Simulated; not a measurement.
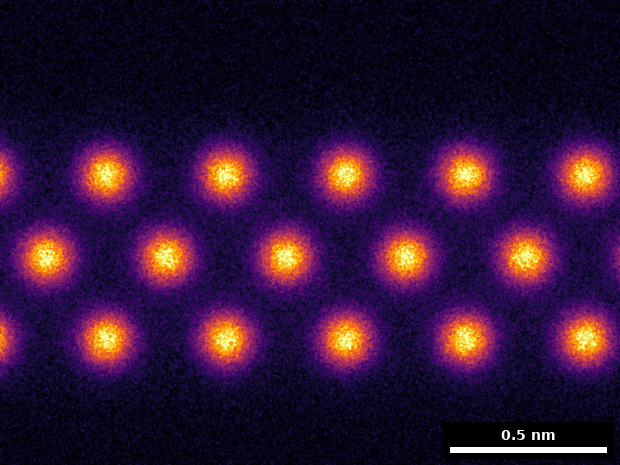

Cross-section of a (100) slab of Ca (Fm-3m), seen along a direction in its plane, the normal pointing up. Simulated incoherent Z contrast: every atom adds Z^1.6 spread by a probe of 1.20 Å full width; channelling and multiple scattering are left out. The probe carries 25 % of its weight in a tail 2.5 times as wide. The display is stretched by a gamma of 0.8; percentages refer to the linear signal. Shot noise was added. Structure: the end point of a relaxation in a fixed cell under constraints with the program, DFT PBEsol, scalar-relativistic, plane waves, PAW.

### How many atomic planes does the slab have, and what do they hold from top to bottom?

3 planes (atoms within 0.35 Å in height count as one plane):

```csv
plane,content,depth below the top plane (Å)
1,Ca,0.0
2,Ca,2.6
3,Ca,5.3
```

### How thick is it, and how does it end on either side?

The outermost planes are 5.3 Å apart. The upper face ends in Ca and the lower in Ca, so the sequence of planes is the same from both sides.

Cost: a run of the PBEsol relaxation behind this (3 atoms in its input) took 20 s (wall time) on one thread (processor not recorded). The program was a development build.
